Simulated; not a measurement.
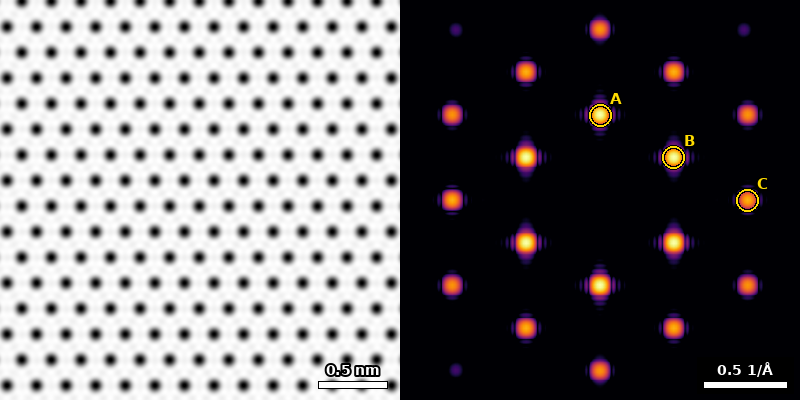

HRTEM-like image of Si (Fd-3m, No. 227) along [111]. Simulated in the weak-phase-object approximation with neutral-atom potentials: 300 kV, Cs = 20 µm, defocus −75 Å (negative is underfocus), defocus spread 8 Å, aperture 1.36 1/Å. Model: the geometry relaxed with DFT PBEsol, scalar-relativistic, plane waves, PAW.

The right panel is the modulus of the image's Fourier transform on a logarithmic scale.

a = 5.434 Å, b = 5.434 Å, c = 5.434 Å, α = 90.00°, β = 90.00°, γ = 90.00°

Q: Index the marked spots and give their plane spacings (the zone axis points at the viewer; indices equivalent by symmetry, or all signs reversed, are as good).

A: (2 0 -2), d = 1.92 Å; B: (2 -2 0), d = 1.92 Å; C: (2 -4 2), d = 1.11 Å. A and B enclose 60°, and every spot obeys the zone law hu + kv + lw = 0 for [111].

Time and hardware: the PBEsol cell relaxation behind this (2 atoms in its input) needed 2.8 s of wall time on one thread (processor not recorded). The program was a development build.
